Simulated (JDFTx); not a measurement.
**A series of single points on CsPbCl$_{3}$**

System: CsPbCl$_{3}$ (Pm-3m, 5 atoms in the cell).
Method: Kohn-Sham DFT of a periodic cell, PBEsol, PseudoDojo-SR-PBEsol-0.4.1-standard, no spin polarisation (JDFTx 1.7.0 (patched build)).

The 7 runs differ only in the geometry, by an even scaling of the cell at fixed fractional positions. The structure derives from an entry of the Crystallography Open Database.

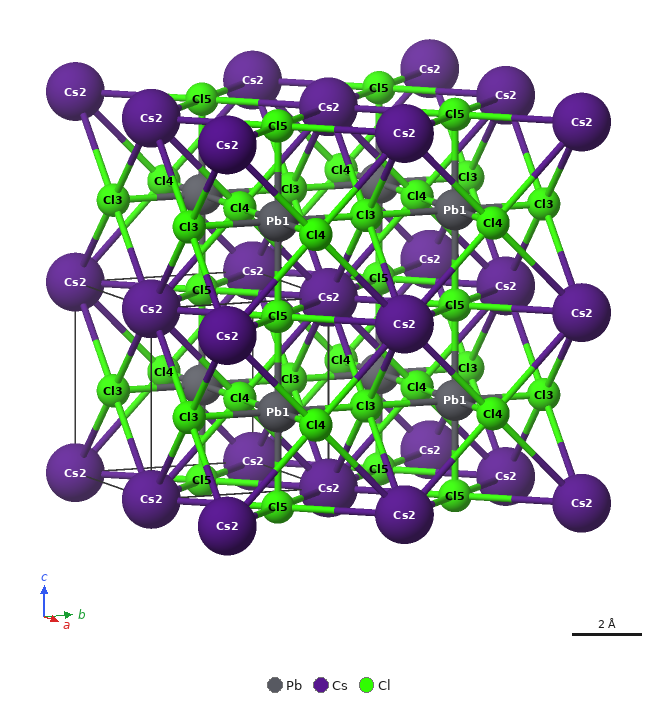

Figure 1. The structure of run 4 (ball-and-stick view of the cell of the calculation, repeated 2 × 2 × 2, seen slightly off an axis; atoms are numbered from 1 in the order of the input). An atom can appear more than once, as a periodic image.

### Input of run 4
```
lattice \
   10.5919149285     0.0000000000     0.0000000000 \
    0.0000000000    10.5919149285     0.0000000000 \
    0.0000000000     0.0000000000    10.5919149285
coords-type Lattice
ion Pb     0.5000000000     0.5000000000     0.5000000000 1
ion Cs     0.0000000000     0.0000000000     0.0000000000 1
ion Cl     0.5000000000     0.0000000000     0.5000000000 1
ion Cl     0.0000000000     0.5000000000     0.5000000000 1
ion Cl     0.5000000000     0.5000000000     0.0000000000 1

ion-species pseudo/Pb.upf
ion-species pseudo/Cs.upf
ion-species pseudo/Cl.upf
elec-cutoff 29 232
elec-ex-corr gga-PBEsol
kpoint-folding 5 5 5
elec-smearing Fermi 0.0018374661
elec-n-bands 30
electronic-SCF nIterations 100 energyDiffThreshold 1e-09
electronic-minimize nIterations 30 energyDiffThreshold 1e-7
forces-output-coords Cartesian

dump-name run.$VAR
dump End Ecomponents EigStats BandEigs Kpoints Forces Stress
```

Command:
```bash
jdftx -c 1 -i CsPbCl3.in -o CsPbCl3.out
```

Run 2 differs from it as follows:
```diff
-   10.5919149285     0.0000000000     0.0000000000 \
-    0.0000000000    10.5919149285     0.0000000000 \
-    0.0000000000     0.0000000000    10.5919149285
+   10.4487633947     0.0000000000     0.0000000000 \
+    0.0000000000    10.4487633947     0.0000000000 \
+    0.0000000000     0.0000000000    10.4487633947
```

### Results, with one run withheld

| run | volume per atom (Å³) | free energy per atom, from the lowest run given (meV) | pressure (GPa) | gap on the mesh (eV) |
| --- | --- | --- | --- | --- |
| 1 | 33.104 | 13.69 | 1.99 | 2.71 |
| 2 | 33.809 | ? | ? | ? |
| 3 | 34.513 | 1.92 | 0.70 | 2.81 |
| 4 | 35.217 | 0.00 | 0.15 | 2.86 |
| 5 | 35.922 | 0.34 | −0.33 | 2.90 |
| 6 | 36.626 | 2.70 | −0.77 | 2.94 |
| 7 | 37.330 | 6.86 | −1.15 | 2.98 |

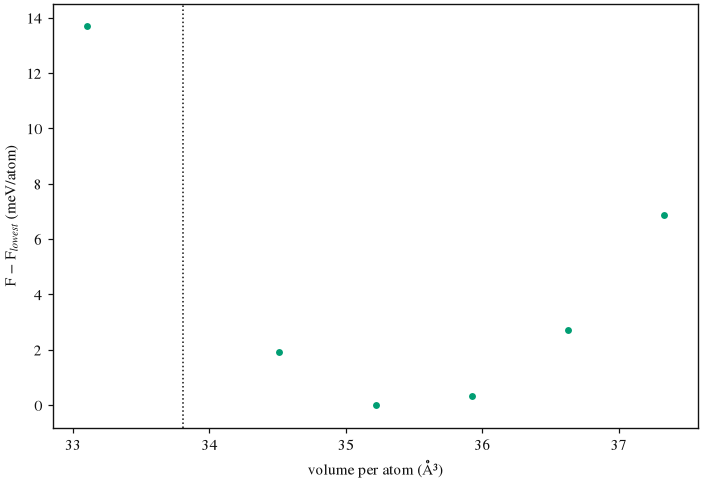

Figure 2. Free energy per atom of the runs given; the dotted line marks run 2.

Estimate the energy of run 2 from the others.

A cubic polynomial in V^(−2/3) (the Birch–Murnaghan form), fitted to the 6 runs given, misses them by under 0.01 meV per atom. With x = V^(−2/3) − 0.09274 Å⁻², it reads F = −0.1217 + 118.09 x + 7.2301e+05 x² + 2.8999e+06 x³ (meV per atom). At run 2 it gives 6.38 meV per atom, and the run itself gives 6.39. The slope of the fit gives a pressure −dF/dV of 1.33 GPa there, and the run prints 1.31 GPa. The fit has its minimum at 35.455 Å³ per atom, where V d²F/dV² gives 24.9 GPa: the bulk modulus at this level, since symmetry fixes the shape and the positions. The gap on the mesh goes, without turning, from 2.71 eV in run 1 to 2.98 eV in run 7; run 2 has 2.76 eV. These are gaps of this functional on this mesh, which can miss the band edges; they aren't the measured gap.

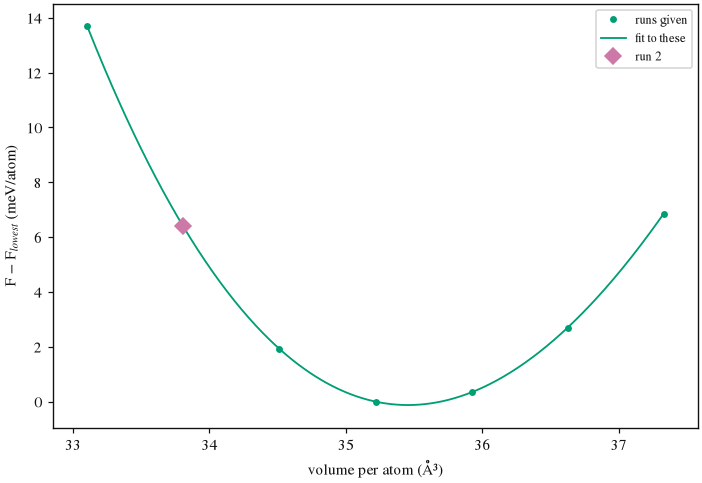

Figure 3. The fit and the withheld run.

### Some lines of the output (run 2)
```
[...]
unit cell volume = 1140.76
     Etot =     -126.1705363770145993
        F =     -126.1705363770146135
	HOMO-LUMO gap: +0.101577
	Optical gap  : +0.101577 at state 9 ( [ +0.400000 +0.400000 +0.400000 ] spin 0 )
```

Notes on the run: WARNING: large normalization error in atomic orbital 2s (integral: 0.963582). Spin–orbit coupling is left out, which matters for Pb.

Cost: 7 timed runs behind this (PBEsol equation of state; inputs of 5 atoms) took 2 to 2.3 min of wall time each (median 2.2 min), on one thread of Intel Xeon 6975P-C (Granite Rapids). The hosts were shared with other jobs, which can slow a run.
